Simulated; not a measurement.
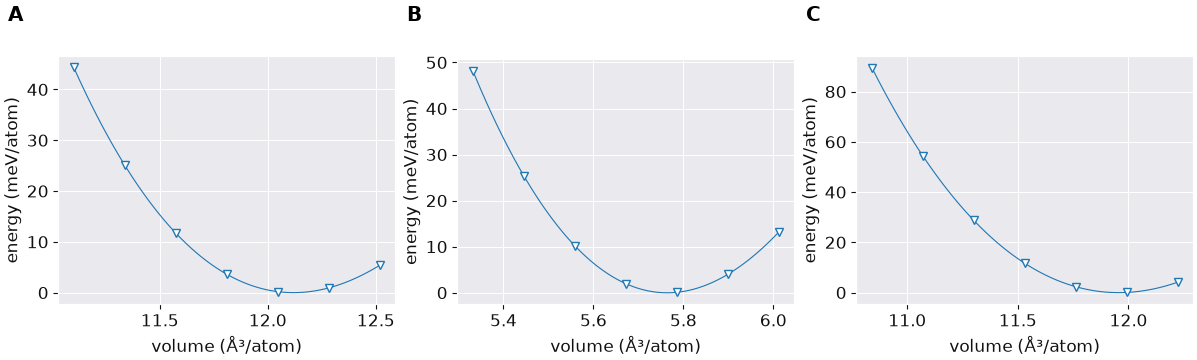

Each panel shows the energy against volume for one of these solids: C, P6_3/mmc (No. 194); Cu, Fm-3m (No. 225); HfO₂, P2_1/c (No. 14).

Computed with an electronic-structure code: plane-wave DFT, no spin polarisation; energies at scaled volumes of the given cell, shape and fractions fixed, counted from the fit's minimum, third-order Birch-Murnaghan fit. Level: rPW86-PBE with rVV10.

**Which panel belongs to which solid?**

A is Cu (energy from 0.19 meV/atom to 44.33 meV/atom, V0 12.12 Å³/atom, B0 140 GPa); B is C (energy from 0.12 meV/atom to 48.17 meV/atom, V0 5.764 Å³/atom, B0 423 GPa); C is HfO₂ (energy from 0.08 meV/atom to 89.58 meV/atom, V0 11.96 Å³/atom, B0 233 GPa).

For C, limits of the calculation: the functional was run on potentials made for another functional; the atomic fractions, and in a volume scan the shape, are frozen while scaling, which makes layered, chain and framework solids too stiff.

For Cu, limits of the calculation: the functional was run on potentials made for another functional.

For HfO₂, limits of the calculation: the functional was run on potentials made for another functional; the atomic fractions, and in a volume scan the shape, are frozen while scaling, which makes layered, chain and framework solids too stiff.

Run times: 3 timed runs behind this needed 5.8 s to 2.6 min of wall time each, on 2 threads of various Arm Neoverse and Intel Xeon processors. The hosts were shared with other jobs. The program was a development build.
